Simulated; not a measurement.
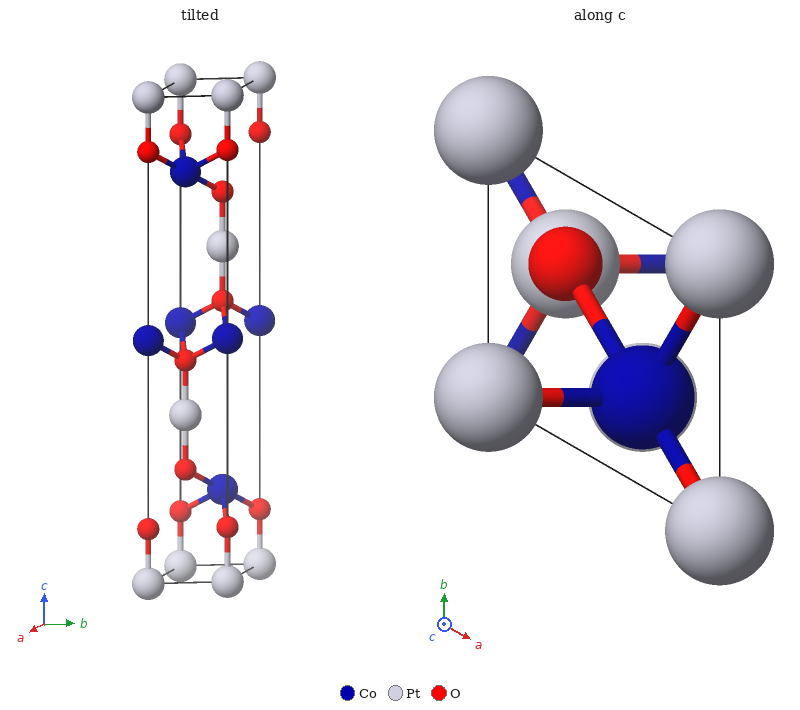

Shown here is a ball-and-stick view of the crystal, taken slightly off an axis and along the c axis. Atoms at the boundary of the conventional unit cell (the box) are drawn once for each face, edge or corner they touch. Cell: a = 2.81 Å, b = 2.81 Å, c = 17.70 Å, α = 90.00°, β = 90.00°, γ = 120.00°.

Provenance: a structure listed in the Materials Project. Earlier steps of the study may have refined or changed the cell and positions. It went into a calculation with the program.

Question: Characterise what is shown.

Answer: Chemical formula CoPtO2. Its lattice is rhombohedral (trigonal R), its space group R-3m (No. 166). Type of structure: delafossite (3R) type. Cell content 3 Co, 3 Pt, 6 O; Z = 3. The Co atoms are each bonded to six O in a distorted octahedral arrangement at about 1.9 Å. The coordination shell of Pt holds two O in a linear arrangement at about 2.0 Å. Each O atom is coordinated by three Co and one Pt in a distorted tetrahedral arrangement (about 1.9 Å to Co, 2.0 Å to Pt). Some metal-metal contacts may not be counted. The bonds build a three-dimensional framework.

All computed values are from DFT PBEsol, scalar-relativistic, plane waves, PAW. Settings: plane waves up to 420 eV, k-points about 0.14 Å⁻¹ apart, Gaussian smearing of 0.1 eV, no spin polarisation (a spin-restricted run, not always the ground state).

Question: Predict the gap.

Answer: No gap: in this calculation bands cross the Fermi level.

Question: Predict the Bader charges.

Answer: Co +1.33 e; Pt +0.45 e; O -0.89 e.

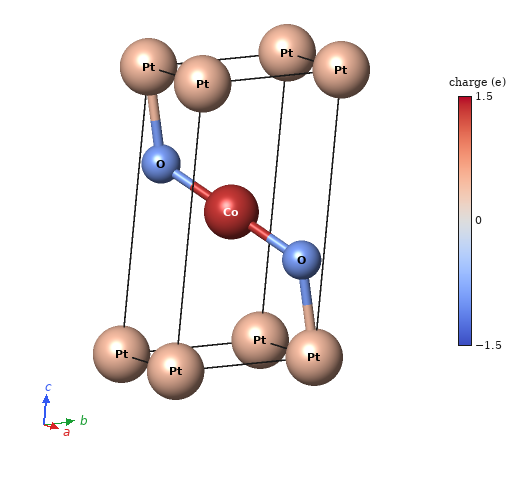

The atoms coloured by those charges. The run's cell of 4 atoms is drawn in a reduced setting, so axes and origin can differ from the first picture.

Question: Does this geometry sit at a stationary point of the energy?

Answer: Yes. All forces vanish to within 0.01 eV/Å. The pressure is 0.0 GPa, close to zero.

Time and hardware: a run of the PBEsol single point behind this (4 atoms in its input) took 1.7 min (wall time) on one thread of Intel Xeon 6975P-C (Granite Rapids), with a peak memory of 1.5 GiB. Launch command: `dft run input.yaml --threads 1 --pin off --max-ram 2560MiB --backend cpu --events-out ev --progress --plain --runs-dir out`. The host was shared with other jobs. The program was a development build.
